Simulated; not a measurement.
**Zr$_{18}$O$_{7}$: single-point calculation (part 2 of 2)**

Continued. System: Zr$_{18}$O$_{7}$ (slab, 25 atoms in the cell). Method: DFT, PBE, plane waves, PAW, no spin polarisation; cutoff 420 eV, 6×6×1 k-mesh, fixed occupations. The structure derives from an entry of the Crystallography Open Database. Some settings of this run were made unusual or wrong on purpose.

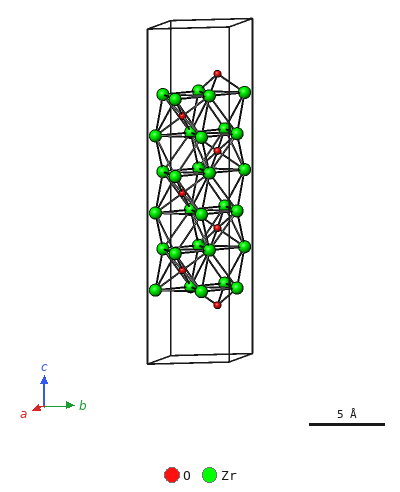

Figure 1. The input geometry (ball-and-stick view of the cell of the calculation, with the vacuum cut short, seen slightly off an axis). An atom can appear more than once, as a periodic image.

### Output, continued
```
--- Forces (eV/Å), atoms counted from 1 ---
  atom   1  O      0.00000000     0.00000000     3.10108675
  atom   2  Zr    -0.77567017    -1.09726464    -0.83819623
  atom   3  Zr     1.33809414    -0.12311775    -0.83819623
  atom   4  Zr    -0.56242397     1.22038239    -0.83819623
  atom   5  O      0.00000000    -0.00000000     0.32934406
  atom   6  Zr     0.02610058     0.21605298    -0.33187102
  atom   7  Zr    -0.20015766    -0.08542273    -0.33187102
  atom   8  Zr     0.17405708    -0.13063025    -0.33187102
  atom   9  O      0.00000000     0.00000000    -0.11038689
  atom  10  Zr    -0.05811560     0.01373284     0.04838688
  atom  11  Zr     0.01716481    -0.05719600     0.04838688
  atom  12  Zr     0.04095078     0.04346316     0.04838688
  atom  13  O      0.00000000    -0.00000000    -0.00001250
  atom  14  Zr    -0.04095543     0.04346083    -0.04842583
  atom  15  Zr    -0.01716047    -0.05719885    -0.04842583
  atom  16  Zr     0.05811590     0.01373802    -0.04842583
  atom  17  O      0.00000000     0.00000000     0.11041450
  atom  18  Zr    -0.17406719    -0.13060655     0.33193501
  atom  19  Zr     0.20014218    -0.08544333     0.33193501
  atom  20  Zr    -0.02607500     0.21604988     0.33193501
  atom  21  O     -0.00000000    -0.00000000    -0.32932932
  atom  22  Zr     0.56241483     1.22035195     0.83819732
  atom  23  Zr    -1.33806321    -0.12311045     0.83819732
  atom  24  Zr     0.77564838    -1.09724151     0.83819732
  atom  25  O     -0.00000000     0.00000000    -3.10107886
  max |Σ_I F_I| component: 1.16e-4 eV/Å
--- Stress (GPa, compression-positive) ---
       -1.805209       0.000000      -0.000000
       -0.000000      -1.805209       0.000000
       -0.000000       0.000000      -2.114827
  P = ⅓ Tr σ = -1.9084 GPa (-19.084 kbar)
--- Band table (eV; the first three rows and the last of 8) ---
  k-point 0: bands = ["-43.6910", "-43.6910", "-43.5996", "-43.5996", "-43.5996", "-43.5996", "-43.3453", "-43.2951", "-43.2449", "-43.2234", "-43.2072", "-43.2072", "-43.2009", "-43.2009", "-43.1712", "-43.1712", "-43.1712", "-43.1712", "-22.3469", "-22.2783", "-22.1200", "-21.9102", "-21.8665", "-21.8665", "-21.8599", "-21.8599", "-21.8534", "-21.8276", "-21.7753", "-21.7690", "-21.7508", "-21.7508", "-21.7425", "-21.7425", "-21.6782", "-21.6782", "-21.6664", "-21.5709", "-21.5273", "-21.5273", "-21.5145", "-21.4918", "-21.4918", "-21.4895", "-21.4219", "-21.3783", "-21.3783", "-21.3630", "-21.3500", "-21.3500", "-21.3489", "-21.3489", "-21.3084", "-21.2869", "-21.2869", "-21.2469", "-21.2136", "-21.2136", "-21.1606", "-21.1606", "-21.1483", "-21.0678", "-21.0678", "-21.0091", "-21.0091", "-20.9807", "-20.9656", "-20.9656", "-20.9260", "-20.9260", "-20.9149", "-20.9149", "-14.9562", "-14.7814", "-14.5538", "-14.3265", "-14.1684", "-12.2308", "-12.2308", "-1.7050", "-1.7050", "-1.5630", "-1.4572", "-1.4572", "-1.4492", "-1.2634", "-1.1208", "-1.1208", "-1.0081", "-0.7719", "-0.7719", "-0.7499", "-0.5202", "-0.5202", "1.0259", "1.2930", "1.5729", "1.5729", "1.5730", "1.5730", "1.6188", "2.0066", "2.5694", "3.2471", "3.7284", "3.9975", "4.0551", "4.1729", "4.1729", "4.2148", "4.2799", "4.3112", "4.3112", "4.4063", "4.4411", "4.4741", "4.4741", "4.7459", "4.7459", "5.0740", "5.0740", "5.4082", "5.4082", "5.4342", "5.4620", "5.5076", "5.5076", "5.5768", "5.5830", "5.6866", "5.7341", "5.7341", "5.9021", "5.9021", "5.9447", "6.0530", "6.0530", "6.1756", "6.2152", "6.2152", "6.3526", "6.3526", "6.5198", "6.5222", "6.8559", "6.8559", "7.0343", "7.0343", "7.3875", "7.3875", "7.5896", "7.5896", "7.6998", "7.7166", "7.8484"]
  k-point 1: bands = ["-43.6840", "-43.6840", "-43.6041", "-43.6041", "-43.6023", "-43.6023", "-43.3362", "-43.2876", "-43.2389", "-43.2188", "-43.2181", "-43.2143", "-43.2024", "-43.2013", "-43.1741", "-43.1733", "-43.1728", "-43.1724", "-22.3221", "-22.2721", "-22.1426", "-21.9925", "-21.9328", "-21.9127", "-21.8748", "-21.8587", "-21.8179", "-21.8007", "-21.7986", "-21.7466", "-21.7352", "-21.7207", "-21.7199", "-21.6732", "-21.6660", "-21.6527", "-21.6082", "-21.5796", "-21.5712", "-21.5418", "-21.5261", "-21.4873", "-21.4627", "-21.4320", "-21.4178", "-21.4106", "-21.3903", "-21.3647", "-21.3644", "-21.3461", "-21.3374", "-21.3122", "-21.3103", "-21.2807", "-21.2524", "-21.2136", "-21.2084", "-21.1934", "-21.1659", "-21.1472", "-21.1435", "-21.0775", "-21.0648", "-21.0437", "-21.0317", "-21.0040", "-20.9984", "-20.9793", "-20.9633", "-20.9486", "-20.9364", "-20.9230", "-14.9003", "-14.7504", "-14.5531", "-14.3523", "-14.2110", "-12.2344", "-12.2344", "-1.6919", "-1.6913", "-1.5302", "-1.4668", "-1.4416", "-1.3983", "-1.2225", "-1.1512", "-1.1308", "-0.9761", "-0.8151", "-0.8012", "-0.7161", "-0.5695", "-0.5680", "1.2233", "1.3411", "1.5454", "1.5505", "1.5645", "1.6060", "1.6987", "2.1119", "2.6961", "3.3462", "3.7183", "3.8148", "3.8661", "3.9630", "3.9669", "3.9774", "4.0470", "4.1866", "4.2801", "4.3289", "4.4700", "4.6167", "4.6463", "4.6999", "4.7356", "4.9918", "5.0167", "5.1351", "5.1553", "5.2013", "5.2682", "5.4470", "5.5132", "5.5377", "5.5941", "5.6814", "5.7011", "5.7896", "5.9142", "5.9420", "6.0159", "6.0322", "6.1205", "6.1445", "6.2658", "6.3788", "6.4104", "6.5027", "6.5450", "6.6234", "6.9231", "7.0168", "7.0626", "7.0922", "7.2726", "7.3045", "7.5363", "7.5386", "7.6343", "7.6599", "7.8263"]
  k-point 2: bands = ["-43.6654", "-43.6654", "-43.6181", "-43.6181", "-43.6071", "-43.6071", "-43.3115", "-43.2675", "-43.2431", "-43.2242", "-43.2232", "-43.2157", "-43.2066", "-43.2049", "-43.1844", "-43.1795", "-43.1762", "-43.1745", "-22.2643", "-22.2531", "-22.1589", "-22.0542", "-21.9718", "-21.9421", "-21.8978", "-21.8507", "-21.8354", "-21.8083", "-21.8068", "-21.7602", "-21.7557", "-21.6466", "-21.6446", "-21.6153", "-21.6043", "-21.6010", "-21.5941", "-21.5791", "-21.5721", "-21.5453", "-21.5436", "-21.5118", "-21.5091", "-21.4557", "-21.4213", "-21.4114", "-21.4078", "-21.3871", "-21.3516", "-21.3301", "-21.3144", "-21.2632", "-21.2447", "-21.2405", "-21.2365", "-21.1970", "-21.1873", "-21.1794", "-21.1555", "-21.1363", "-21.1280", "-21.1175", "-21.1021", "-21.0680", "-21.0659", "-21.0359", "-21.0248", "-21.0104", "-21.0038", "-20.9717", "-20.9668", "-20.9515", "-14.7637", "-14.6745", "-14.5527", "-14.4192", "-14.3225", "-12.2416", "-12.2416", "-1.6623", "-1.6549", "-1.5202", "-1.4718", "-1.3591", "-1.3393", "-1.1752", "-1.1664", "-1.1459", "-0.9573", "-0.8648", "-0.8278", "-0.6946", "-0.6796", "-0.6332", "1.3743", "1.3783", "1.5065", "1.5068", "1.6366", "1.6402", "2.1069", "2.5215", "3.0348", "3.4183", "3.4213", "3.5137", "3.6026", "3.6279", "3.6924", "3.9815", "4.0098", "4.0835", "4.1281", "4.2410", "4.2968", "4.4288", "4.5159", "4.5997", "4.6486", "4.7161", "4.7639", "4.7700", "4.7971", "5.0337", "5.0594", "5.1635", "5.2757", "5.3991", "5.4211", "5.4365", "5.6432", "5.7521", "5.9025", "5.9368", "6.0995", "6.2821", "6.4149", "6.4914", "6.5682", "6.5899", "6.6459", "6.7301", "6.7312", "6.8259", "6.8764", "6.9852", "7.1229", "7.3396", "7.4253", "7.5530", "7.6072", "7.6087", "7.7179", "7.8613", "7.8888"]
  k-point 7: bands = ["-43.6352", "-43.6352", "-43.6329", "-43.6329", "-43.6226", "-43.6226", "-43.2676", "-43.2672", "-43.2509", "-43.2346", "-43.2320", "-43.2203", "-43.1982", "-43.1971", "-43.1890", "-43.1881", "-43.1870", "-43.1801", "-22.2011", "-22.1911", "-22.0919", "-22.0291", "-22.0257", "-21.9301", "-21.8983", "-21.8434", "-21.8410", "-21.8107", "-21.8024", "-21.7874", "-21.7827", "-21.7770", "-21.7726", "-21.6445", "-21.5840", "-21.5702", "-21.5651", "-21.5631", "-21.5179", "-21.4918", "-21.4891", "-21.4880", "-21.4617", "-21.4592", "-21.4571", "-21.4531", "-21.4494", "-21.4377", "-21.4064", "-21.3966", "-21.3204", "-21.3034", "-21.2592", "-21.2185", "-21.1925", "-21.1811", "-21.1677", "-21.1599", "-21.1470", "-21.1461", "-21.1121", "-21.0873", "-21.0805", "-21.0770", "-21.0586", "-21.0534", "-21.0060", "-21.0053", "-20.9991", "-20.9692", "-20.9657", "-20.9656", "-14.5629", "-14.5507", "-14.5457", "-14.5305", "-14.5236", "-12.2470", "-12.2470", "-1.7203", "-1.5097", "-1.5055", "-1.5019", "-1.3581", "-1.3460", "-1.2107", "-1.1473", "-1.1324", "-0.9120", "-0.8973", "-0.8787", "-0.7283", "-0.7241", "-0.6200", "1.4200", "1.4207", "1.4501", "1.4503", "1.6161", "1.6166", "2.9699", "2.9812", "2.9928", "3.2481", "3.3234", "3.3235", "3.5178", "3.6022", "3.7802", "3.8092", "3.8760", "3.9476", "3.9579", "3.9928", "4.0935", "4.1640", "4.2095", "4.3133", "4.4060", "4.6084", "4.6186", "4.6441", "4.7449", "4.9316", "4.9742", "5.0035", "5.0931", "5.1936", "5.5276", "5.7062", "5.7940", "5.8589", "5.9237", "5.9428", "6.2199", "6.2854", "6.3398", "6.4662", "6.4761", "6.5163", "6.9383", "7.0679", "7.2617", "7.2780", "7.4075", "7.4987", "7.5007", "7.5651", "7.6691", "7.6695", "7.9397", "7.9765", "8.1123", "8.1957", "8.2452"]
```

### What the run reported

| quantity | value |
| --- | --- |
| outcome | converged |
| electrons treated | 258 |
| free energy | −79295.8665 eV |
| Fermi energy | 5.594 eV |
| gap on the k-point mesh | none (metallic) |
| largest force (length of the vector) | 3.101 eV/Å |
| wall time | 34 s (CPU time 2.1 min) |
| peak memory | 2.9 GiB |

### Diagnosis

The input was spoiled on purpose: fixed occupations whatever the gap (`scf.occupations`). Fixed occupations are valid only where a gap stays open. The run converged all the same; its numbers are those of the faulty input and shouldn't be used. The program warns: filled and empty bands overlap.

Hardware used: 4 threads of Intel Xeon Platinum 8488C (Sapphire Rapids). The host was shared, and the program was a development build.
